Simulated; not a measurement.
**Run report: AlN, field-gradient calculation**

The run: field-gradient calculation of AlN (I4/mmm, 2 atoms in the cell). Method and program: DFT, PBE, PAW with the program's default frozen-core files, scalar-relativistic, no spin polarisation.

The structure derives from an entry of the Crystallography Open Database. It belongs to a series of runs on one base structure; here: equal xx and yy strain of +3 %, PAW files.

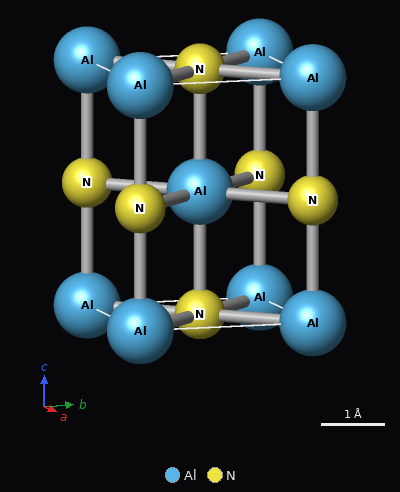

Fig. 1: The structure (ball-and-stick view of the cell 2 times as large as that of the calculation, set on its symmetry axes, seen slightly off an axis). Near neighbours in the crystal (not all of them lie inside the picture): Al has 6 N at 1.98 to 2.04 Å; N has 6 Al at 1.98 to 2.04 Å.

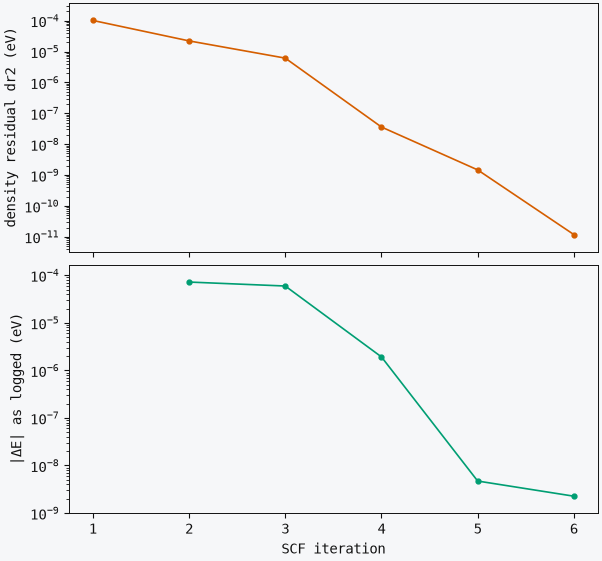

Fig. 2: Convergence of the self-consistent field: density residual dr2 and size of the energy change against the SCF iteration. The residual falls at every step.

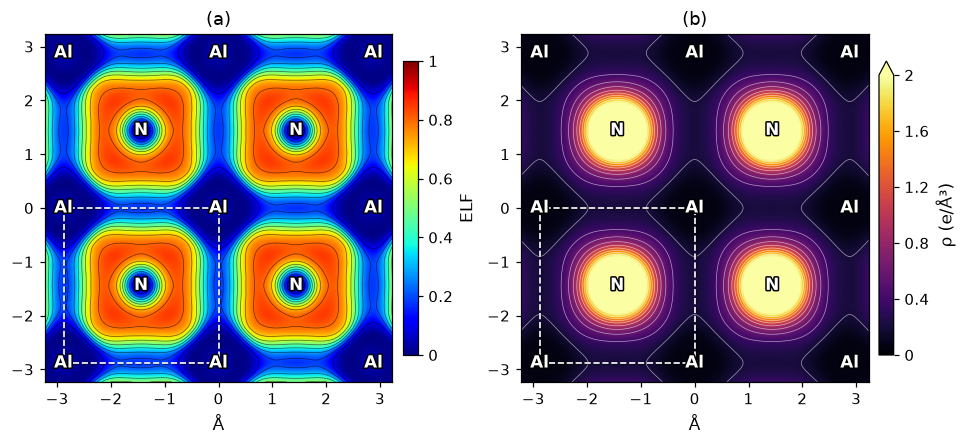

Fig. 3: (a) ELF; (b) valence charge density (pseudo) on the (001) plane of the conventional cell. Al–N (2.04 Å): the density is about 0.51 e/Å³ at the midpoint; the ELF is about 0.80 at the midpoint. Away from the nuclei the density in this plane falls to 0.2 e/Å³ at its lowest. In a PAW calculation such maps are meaningful between the atoms, not at the nuclei.

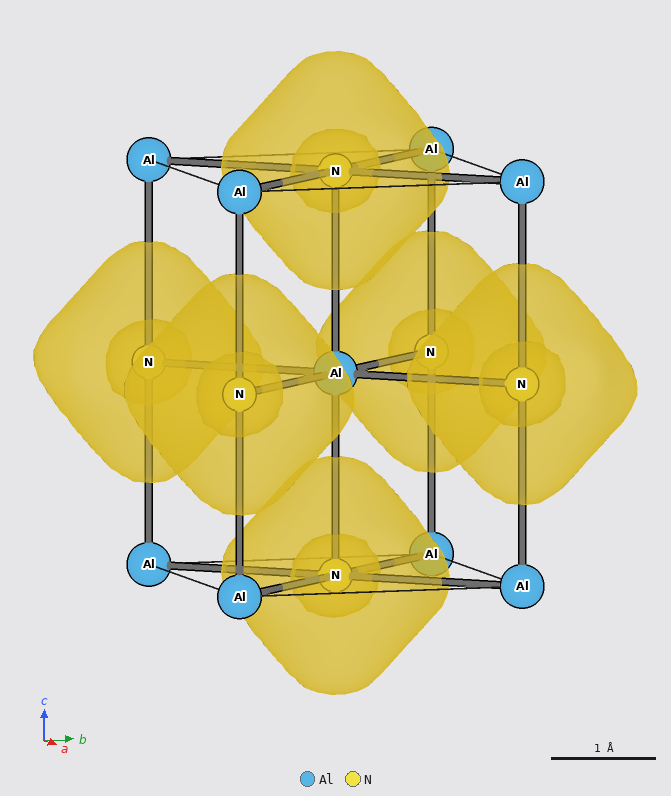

Fig. 4: Isosurface of the ELF at 0.65 (yellow), seen slightly off an axis. Only the valence region is drawn (cores and ρ < 0.01 e/Å³ removed). Sticks mark near contacts. The outline is the cell set on symmetry axes. Along the contacts the grid gives the following. Al–N (1.98 Å): the ELF is about 0.80 at the midpoint. Al–N (2.04 Å): the ELF is about 0.80 at the midpoint.

The input and output of the run follow.

Input:
```yaml
crystal:
  lattice:
    - [0.0, 2.03734, 1.978]
    - [2.03734, 0.0, 1.978]
    - [2.03734, 2.03734, 0.0]
  atoms:
    - { symbol: Al, position: [0.0, 0.0, 0.0] }
    - { symbol: "N", position: [0.5, 0.5, 0.5] }
kpoints:
  mp_grid: { grid: [10, 10, 10] }
scf:
  occupations: { method: fermi_dirac, width: 0.02 }
hamiltonian:
  xc: pbe
  pseudopotentials: { kind: paw }
output:
  forces: true
  stress: true
  eigenvalues: true
  efg: { contact_densities: true }
  write_density: true
  write_potential: true
  elf: true
  volumetric_format: npy
```

Launch command:
```bash
dft run input.yaml --threads 1 --pin off --max-ram 3072MiB --backend cpu --events-out ev --progress --plain --runs-dir out
```

Output:
```
Engine: dft, x86_64-unknown-linux-gnu
Pseudopotentials: kind: paw
Pseudopotential: Al, paw, valence charge 3, recommended cutoff 420 eV (normal), Al.paw
Pseudopotential: N, paw, valence charge 5, recommended cutoff 420 eV (normal), N.paw
Functional definition: PBE
  parameter kappa = 0.804
  parameter beta = 0.06672455060314922
  exchange = pbe_x(kappa = kappa, mu = beta*pi^2/3)
  correlation = pbe_c(beta = beta)
Crystal: 2 atoms, lattice volume = 16.420 Å³
Basis set: ecut = 420 eV, 331 PW (Γ), exchange–correlation on 40×40×40 points (8 copies of the dense FFT grid, shifted against one another)
Bands: 8, of which v1, the nominal top of the filled ones, is band 4 counted from 1 (3 counted from 0)
Symmetry: 16 space group operations
Space group: I4/mmm (ITA 139), of the structure as read, at distance tolerance 2.5e-5 Å
k-points: 102 of 1000
Non-local potential: Al, projectors of the file, l = 0: 2, l = 1: 2, l = 2: 1
Non-local potential: N, projectors of the file, l = 0: 2, l = 1: 2, l = 2: 1
PAW form: soft (Blöchl's): semilocal exchange-correlation on the pseudo side does not see the compensation charge
PAW one-centre angular grid: Al, 110 points (default); XC on 64 Gauss nodes
PAW one-centre angular grid: N, 110 points (default); XC on 64 Gauss nodes
Initial density: superposition of atomic densities (neutral atoms: chi_scale 0, normalization atom), corrected by the library's trained network
Initial wavefunctions: pseudopotential atomic-orbital guess
Functional: x = pbe(κ = 0.804, μ = 0.2195149727645171), c = pbe(β = 0.06672455060314922)
SCF iter   1: F=—  HF=-923.897788 eV  |F-HF|=—  |Δ(HF+E_count)|=         —  Δρ=1.38e-3  dr2=1.02e-4  ethr=1.77e-3  ⟨swp⟩=4.7  Hψ=5646  notcnv=0
preconditioner: auto → none  [insulator: Δε(μ)=4.449 eV  Ē_g=16.899 eV  σ=0.020 eV  W_gap=1.00  n_scr=0 (ndim 8)  ℏωp=25.9 eV  f_vac=0.000  D(μ)=0.00/eV (n_scr^D=0)  ε∞_Penn≈3.4]
SCF iter   2: F=—  HF=-923.897860 eV  |F-HF|=—  |Δ(HF+E_count)|=   7.21e-5  Δρ=7.24e-4  dr2=2.22e-5  ethr=1.28e-6  ⟨swp⟩=2.0  Hψ=2232  notcnv=0
SCF iter   3: F=—  HF=-923.897919 eV  |F-HF|=—  |Δ(HF+E_count)|=   5.95e-5  Δρ=2.37e-4  dr2=6.14e-6  ethr=2.77e-7  ⟨swp⟩=2.6  Hψ=1210  notcnv=0
iter 4 did not close the SCF: its close was put off for the readings that it lacked (scf_convergence_deferred on its scf_iter line)
SCF iter   4: F=-923.897921 eV  HF=-923.897921 eV  |F-HF|=7.32e-9  |Δ(HF+E_count)|=   1.92e-6  Δρ=2.09e-5  dr2=3.60e-8  ethr=7.68e-8  ⟨swp⟩=2.4  Hψ=1177  notcnv=0
iter 5 did not close the SCF: its close was put off for the readings that it lacked (scf_convergence_deferred on its scf_iter line)
SCF iter   5: F=-923.897921 eV  HF=-923.897921 eV  |F-HF|=2.03e-9  |Δ(HF+E_count)|=   4.71e-9  Δρ=5.51e-6  dr2=1.47e-9  ethr=4.50e-10  ⟨swp⟩=2.5  Hψ=1186  notcnv=0
SCF iter   6: F=-923.897921 eV  HF=-923.897921 eV  |F-HF|=1.38e-11  |Δ(HF+E_count)|=   2.26e-9  Δρ=4.35e-7  dr2=1.18e-11  ethr=1.84e-11  ⟨swp⟩=3.9  Hψ=3591  notcnv=0
SCF 1 converged in 6 iterations: F = -923.897921 eV  dr2 = 1.18e-11
  greatest PAW one-centre occupation: 0.786 electrons in one spin orbital (limit 2), on the N atom at site 1 (counted from 0), in its partial waves of l = 0
SCF converged after 6 iterations
Free energy (F): -923.897921 eV
Harris-Foulkes:  -923.897921 eV  (|F-HF|=1.38e-11)
Internal energy: -923.897921 eV  (E = F + TS)
E sigma→0 (E₀):  -923.897921 eV
Fermi energy:    13.623382 eV
--- Per-component energies (eV) ---
  E_band       = 39.390555
  E_kinetic    = 163.407472
  E_local      = -168.762931  (includes V_loc(G=0)·N_el)
  E_nonlocal   = 54.332135
  E_hartree    = 61.766585
  E_xc         = -103.318339
  E_vxc        = -110.077687  (∫ρ·V_xc dr)
  E_paw        = -594.903907  (= ΣΔE_a)
  E_vpaw       = -23.041726  (= ΣTr[D̂ρ^β])
  E_aug_tail   = 0.000097  (compensation charges beyond the density's cutoff)
  E_ewald      = -336.419033
  E_smearing   = -0.000000  (= −TS)
  E_closure    = -0.000000  (closes the sum)
  Σ components = -923.897921   (vs F -923.897921, Δ=0.00e0)
--- Forces (eV/Å), atoms counted from 1 ---
  atom   1  Al     0.00000000     0.00000000    -0.00000000
  atom   2  N      0.00000000    -0.00000000    -0.00000000
  max |Σ_I F_I| component: 1.73e-29 eV/Å
--- Stress (GPa, compression-positive) ---
        4.371107       0.000000      -0.000000
        0.000000       4.371107      -0.000000
       -0.000000      -0.000000      13.709532
  P = ⅓ Tr σ = 7.4839 GPa (74.839 kbar)
--- PAW observables at the nuclei: V_zz in 10²¹ V/m², potentials from the cell's mean, atoms counted from 1 ---
  atom   1  Al V_zz =    -1.089742   η = 0.0000   by run symmetry: allowed
            electrostatic potential = -1234.117170 V   contact ρ = 10078.925640 e/Å³
  atom   2  N  V_zz =    -0.313131   η = 0.0000   by run symmetry: allowed
            electrostatic potential = -520.487681 V   contact ρ = 1412.493567 e/Å³
--- Band table (eV; the first three rows and the last of 102) ---
  k-point 0: bands = ["-6.2774", "11.1687", "11.3896", "11.3896", "17.0612", "23.3280", "23.3280", "23.7217"]
  k-point 1: bands = ["-6.0712", "10.2846", "11.1465", "11.2489", "17.6850", "22.5680", "23.6193", "23.9063"]
  k-point 2: bands = ["-5.4716", "8.1450", "10.8724", "10.9097", "18.3123", "22.1093", "23.7098", "24.2439"]
  k-point 101: bands = ["-1.8585", "4.0001", "8.3621", "8.3621", "15.8432", "16.4084", "25.7092", "28.4755"]
```

Key numbers:

- outcome: converged
- space group (tolerance 0.01 Å): I4/mmm (139)
- electrons treated: 8
- free energy: −923.8979 eV
- Fermi energy: 13.623 eV
- gap on the k-point mesh: 4.45 eV
- pressure: 7.48 GPa
- field gradient V_zz (10²¹ V/m²): Al −1.09, N −0.31
- largest force (length of the vector): under 0.001 eV/Å
- hardware: 1 thread of Intel Xeon (Sapphire Rapids), 64 GiB of memory available, shared host
- wall time: 2 s
- peak memory: 0.36 GiB
